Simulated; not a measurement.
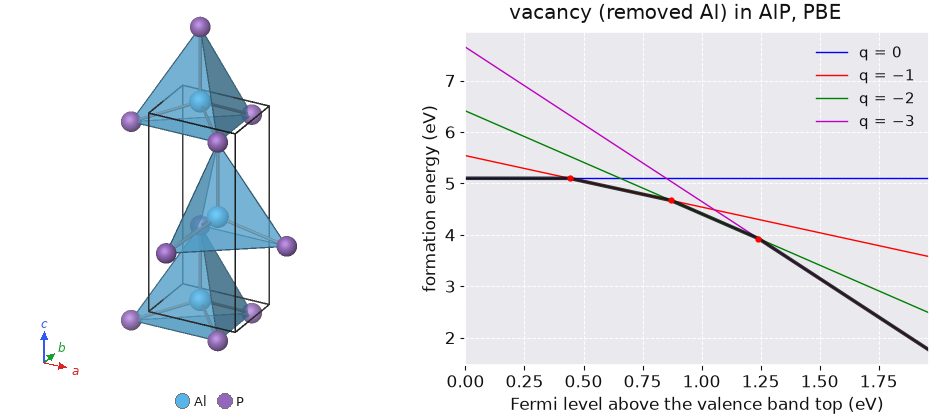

How it was computed, with an electronic-structure code: charge states of a point defect in a periodic supercell, each relaxed, energies over the elements' standard states with the Fermi level at the host's valence band top, point-charge and potential alignment terms added, no band filling term, levels over that top; plane waves with PAW datasets; energies extrapolated to zero smearing. Level: PBE, allowed.

| setting | value |
| --- | --- |
| host atoms in supercell | 48 |
| wave cutoff | 420 eV |
| k mesh | 2×2×2 |
| occupations | Gaussian |
| smearing width | 0.01 eV |
| k shift | (0.5, 0.5, 0.5) (mesh steps) |
| start displacement | 0 Å |
| defect kind | vacancy |
| removed element | Al |
| defect place | (0.3333, 0.6667, 0) (fraction of the host cell vector) |
| host gap | 1.962 eV |
| static dielectric xx yy zz | (10.22, 10.22, 10.99) |

Cell as given: a = 3.888 Å, b = 3.888 Å, c = 6.381 Å, α = 90.00°, β = 90.00°, γ = 120.00°; 4 atoms.

**Figure.** Formation energy of each charge state against the Fermi level for vacancy (removed Al) in AlP. The thick line follows the lowest charge state; the axis spans the host's computed gap. The cell is drawn beside the plot.

The stable charge changes at 0.44 eV (0/−1), 0.87 eV (−1/−2) and 1.24 eV (−2/−3) above the valence band top. Of the charges run, the lowest is 0 at the valence band top, −2 at mid-gap and −3 at the conduction band bottom, 1.96 eV higher. With the Fermi level at mid-gap the formation energy is 4.4 eV against the elements' standard states.

Limits of the calculation: a crossing between the sampled k points may be missed; charged cell in a neutralising background; coarse k mesh; narrow smearing for a metal; small supercell; starting moments lost; symmetry that the supercell leaves at the site kept.

Wall-clock times: PBE single point (48 atoms), 4.6 s on 4 threads of Intel Xeon 6975P-C (Granite Rapids); PBE relaxation (4 runs, 47 atoms), 1.9 to 3.8 min each on 4 threads of Arm Neoverse V1. Launch command: `dft run input.yaml --threads 4 --pin off --max-ram 6144MiB --backend cpu --events-out ev --progress --plain --runs-dir out`. The times give a sense of scale, and aren't a controlled comparison. The machines were shared with other jobs. The program was a development build.
